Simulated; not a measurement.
# Mg16SO15 (cell with a defect): what the fields show

The calculation's input:

```
crystal:
  lattice:
    - [4.2140464123, 4.2140464123, 4.2140464123]
    - [-4.2140464123, -4.2140464123, 4.2140464123]
    - [4.2140464123, -4.2140464123, -4.2140464123]
  atoms:
    - { symbol: Mg, position: [0.75, 0.25, 0.0] }
    - { symbol: Mg, position: [0.0, 0.0, 0.0] }
    - { symbol: Mg, position: [0.75, 0.5, 0.75] }
    - { symbol: Mg, position: [0.0, 0.25, 0.75] }
    - { symbol: Mg, position: [0.25, 0.0, 0.75] }
    - { symbol: Mg, position: [0.25, 0.75, 0.0] }
    - { symbol: Mg, position: [0.5, 0.5, 0.0] }
    - { symbol: Mg, position: [0.75, 0.0, 0.25] }
    - { symbol: Mg, position: [0.75, 0.75, 0.5] }
    - { symbol: Mg, position: [0.0, 0.5, 0.5] }
    - { symbol: Mg, position: [0.25, 0.25, 0.5] }
    - { symbol: Mg, position: [0.5, 0.0, 0.5] }
    - { symbol: Mg, position: [0.5, 0.75, 0.75] }
    - { symbol: Mg, position: [0.0, 0.75, 0.25] }
    - { symbol: Mg, position: [0.25, 0.5, 0.25] }
    - { symbol: Mg, position: [0.5, 0.25, 0.25] }
    - { symbol: S, position: [0.5, 0.25, 0.75] }
    - { symbol: O, position: [0.75, 0.0, 0.75] }
    - { symbol: O, position: [0.5, 0.5, 0.5] }
    - { symbol: O, position: [0.75, 0.25, 0.5] }
    - { symbol: O, position: [0.0, 0.0, 0.5] }
    - { symbol: O, position: [0.0, 0.75, 0.75] }
    - { symbol: O, position: [0.25, 0.5, 0.75] }
    - { symbol: O, position: [0.5, 0.0, 0.0] }
    - { symbol: O, position: [0.5, 0.75, 0.25] }
    - { symbol: O, position: [0.75, 0.5, 0.25] }
    - { symbol: O, position: [0.0, 0.25, 0.25] }
    - { symbol: O, position: [0.25, 0.0, 0.25] }
    - { symbol: O, position: [0.25, 0.75, 0.5] }
    - { symbol: O, position: [0.75, 0.75, 0.0] }
    - { symbol: O, position: [0.0, 0.5, 0.0] }
    - { symbol: O, position: [0.25, 0.25, 0.0] }
  host:
    lattice:
      - [0.0, 2.1070232062, 2.1070232062]
      - [2.1070232062, 0.0, 2.1070232062]
      - [2.1070232062, 2.1070232062, 0.0]
    atoms:
      - { symbol: Mg, position: [0.0, 0.0, 0.0] }
      - { symbol: O, position: [0.5, 0.5, 0.5] }
basis:
  ecutwfc: 420
  xc_grid: 2
kpoints:
  mp_grid: { grid: [2, 2, 2], shift: [0.5, 0.5, 0.5] }
hamiltonian:
  xc: pbesol
scf:
  occupations: { method: gaussian, width: 0.02 }
output:
  forces: true
  stress: false
  eigenvalues: true
  charged_corrections: { defect_position: [0.5, 0.25, 0.75] }
  write_density: true
  write_potential: true
  elf: true
  volumetric_format: npy
relax:
  adjacent_minimum: "off"
  f_tol: 0.03
  max_steps: 40
```

Run with:

```sh
dft run input.yaml --threads 8 --pin off --max-ram 16384MiB --backend cpu --events-out ev --progress --plain --runs-dir out
```

The fields are those of the run's last geometry, not of the input's.

These are results of DFT PBEsol, scalar-relativistic, plane waves, PAW, not measurements.

Core electrons are frozen (PAW), and the valence fields are smoothed inside the atomic spheres.

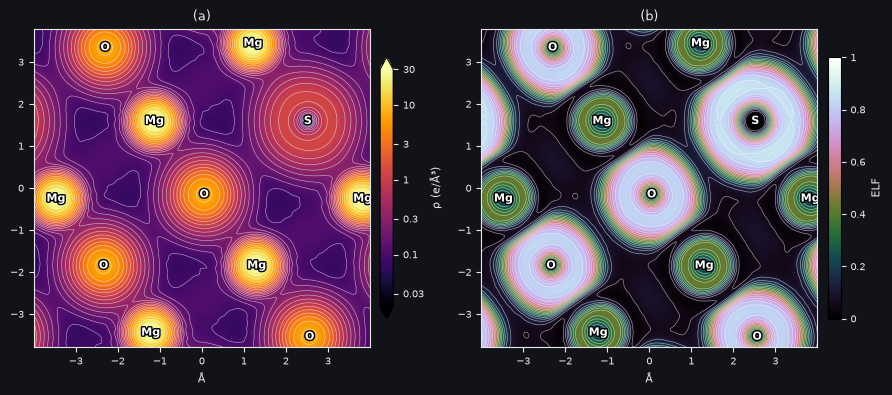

Figure 1. (a) valence electron density; (b) electron localisation function on the (101̄) plane of the calculation cell.

Q: Describe what can be read from this map.

A: The plane passes through Mg, S and O nuclei.
Mg–O (1.95 Å): ρ is about 0.47 e/Å³ halfway; the ELF peaks at about 0.85 in the valence shell of O, 0.6 Å from its nucleus, and is about 0.30 at the midpoint (a largely ionic contact).
Mg–S (2.26 Å): ρ at the midpoint is about 0.47 e/Å³; the ELF peaks at about 0.90 in the valence shell of S, 0.8 Å from its nucleus, and falls to about 0.10 next to Mg: a closed-shell, largely ionic contact.
Between the atoms the lowest density in this plane is 0.07 e/Å³.

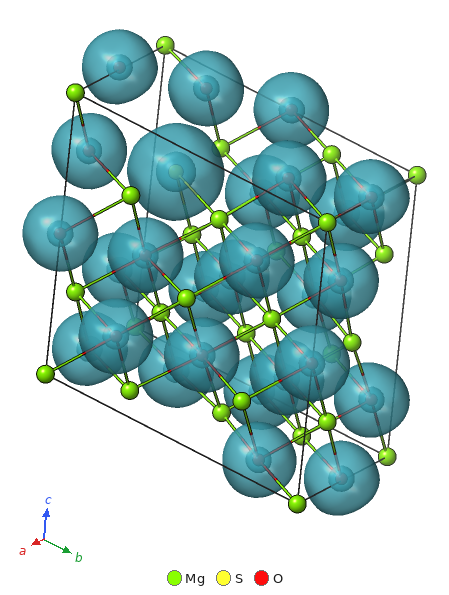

Figure 2. Isosurface of the electron localisation function at 0.65 (cyan), seen slightly off an axis. Core shells and regions of very low density are left out. Sticks mark near contacts.

Q: Identify the bonds, lone pairs and shells in this picture.

A: The surface consists of 15 regions wrapped around O (the valence shell of each) and one region wrapped around S (its valence shell), counted in one cell of 32 atoms. Any copies at cell faces, edges or corners count once.

Q: Does the calculation give a band gap?

A: It is gapped, with a Kohn–Sham gap of 5.9 eV at the computed k-points, an upper bound to the gap of this method.

Run time: the PBEsol relaxation behind this (32 atoms in its input) took 6.8 s on 8 threads of Arm Neoverse V1, with a peak memory of 0.77 GiB. The machine was shared, and the program was a development build.
